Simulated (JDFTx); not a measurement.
**A series of single points on Ge**

System: Ge (Fd-3m, 2 atoms in the cell).
Method: Kohn-Sham DFT of a periodic cell, LDA, PseudoDojo-SR-LDA-0.4.1-standard, no spin polarisation (JDFTx 1.7.0 (patched build)).

The 7 runs differ only in the geometry, by an even scaling of the cell at fixed fractional positions. The structure derives from an entry of the Crystallography Open Database.

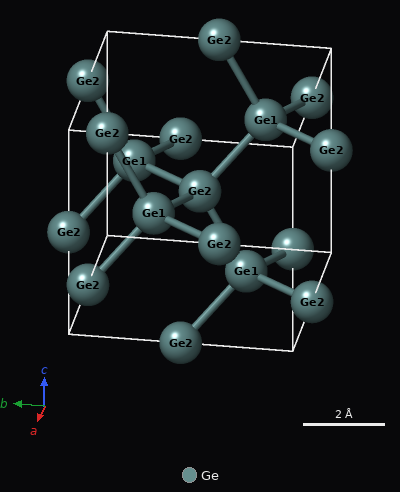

Figure 1. The structure of run 4 (ball-and-stick view of the cell 4 times as large as that of the calculation, set on its symmetry axes, seen at an oblique angle; atoms are numbered from 1 in the order of the input).

**Input of run 4**
```
lattice \
    0.0000000000     2.8289100000     2.8289100000 \
    2.8289100000     0.0000000000     2.8289100000 \
    2.8289100000     2.8289100000     0.0000000000
latt-scale 1.889726124626 1.889726124626 1.889726124626
coords-type Lattice
ion Ge     0.7500000000     0.7500000000     0.7500000000 1
ion Ge     0.5000000000     0.5000000000     0.5000000000 1

ion-species pseudo/Ge.upf
elec-cutoff 39 312
elec-ex-corr lda-PW
kpoint-folding 8 8 8
elec-smearing Fermi 0.0018374661
elec-n-bands 21
electronic-SCF nIterations 100 energyDiffThreshold 1e-09
electronic-minimize nIterations 30 energyDiffThreshold 1e-7
forces-output-coords Cartesian

dump-name run.$VAR
dump End Ecomponents EigStats BandEigs Kpoints Forces Stress ElecDensity Dtot KEdensity
```

Command:
```bash
jdftx -c 1 -i Ge.in -o Ge.out
```

Lattice vectors (Å) and fractional positions of run 4:
```
   0.000000    2.828910    2.828910
   2.828910    0.000000    2.828910
   2.828910    2.828910    0.000000
Ge  0.750000  0.750000  0.750000
Ge  0.500000  0.500000  0.500000
```

Run 2 differs from it as follows:
```diff
-    0.0000000000     2.8289100000     2.8289100000 \
-    2.8289100000     0.0000000000     2.8289100000 \
-    2.8289100000     2.8289100000     0.0000000000
+    0.0000000000     2.7906767997     2.7906767997 \
+    2.7906767997     0.0000000000     2.7906767997 \
+    2.7906767997     2.7906767997     0.0000000000
```

**Results, with one run withheld**

| run | volume per atom (Å³) | free energy per atom, from the lowest run given (meV) | pressure (GPa) | gap on the mesh (eV) |
| --- | --- | --- | --- | --- |
| 1 | 21.281 | 8.89 | 3.25 | 0.24 |
| 2 | 21.733 | ? | ? | ? |
| 3 | 22.186 | 0.00 | 0.00 | 0.00 |
| 4 | 22.639 | 1.86 | −1.36 | 0.00 |
| 5 | 23.092 | 7.38 | −2.58 | 0.00 |
| 6 | 23.545 | 16.18 | −3.68 | 0.00 |
| 7 | 23.997 | 27.90 | −4.65 | 0.00 |

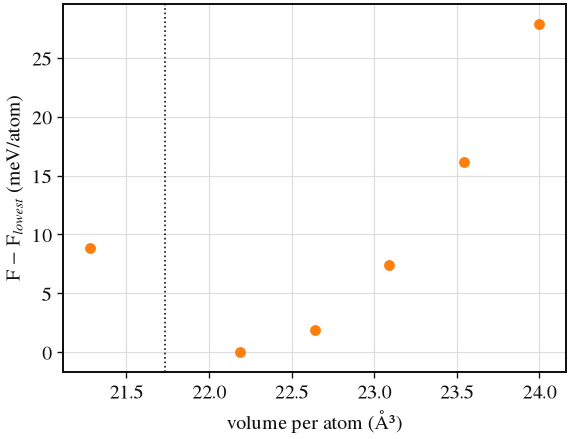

Figure 2. Free energy per atom of the runs given; the dotted line marks run 2.

What should run 2 give?

A cubic polynomial in V^(−2/3) (the Birch–Murnaghan form), fitted to the 6 runs given, misses them by under 0.01 meV per atom. With x = V^(−2/3) − 0.12451 Å⁻², it reads F = 3.0069 − 2860 x + 6.7803e+05 x² + 6.2244e+05 x³ (meV per atom). At run 2 it gives 2.19 meV per atom, and the run itself gives 2.15. The slope of the fit gives a pressure −dF/dV of 1.55 GPa there, and the run prints 1.50 GPa. The fit has its minimum at 22.196 Å³ per atom, where V d²F/dV² gives 70.1 GPa: the bulk modulus at this level, since symmetry fixes the shape and the positions. The gap on the mesh lies between 0.00 eV (run 3) and 0.24 eV (run 1); run 2 has 0.18 eV. These are gaps of this functional on this mesh, which can miss the band edges; they aren't the measured gap.

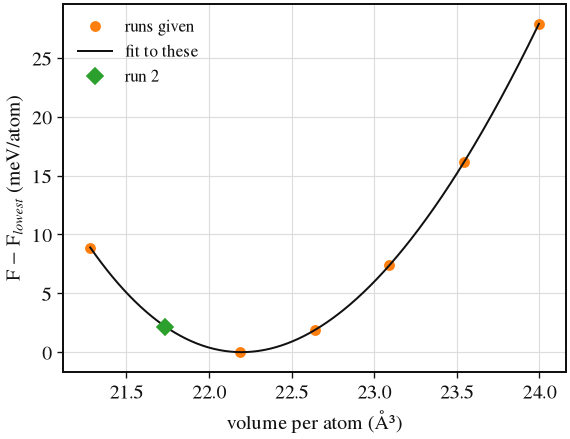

Figure 3. The fit and the withheld run.

**Some lines of the output (run 2)**
```
[...]
unit cell volume = 293.329
     Etot =     -160.2831815372686606
        F =     -160.2832075052003518
	HOMO-LUMO gap: +0.006471
	Optical gap  : +0.006851 at state 0 ( [ +0.000000 +0.000000 +0.000000 ] spin 0 )
```

Time and hardware: 7 timed runs behind this (LDA equation of state; inputs of 2 atoms) took 2 to 2.2 min of wall time each (median 2.1 min), on one thread of Arm Neoverse V1. The hosts were shared with other jobs.
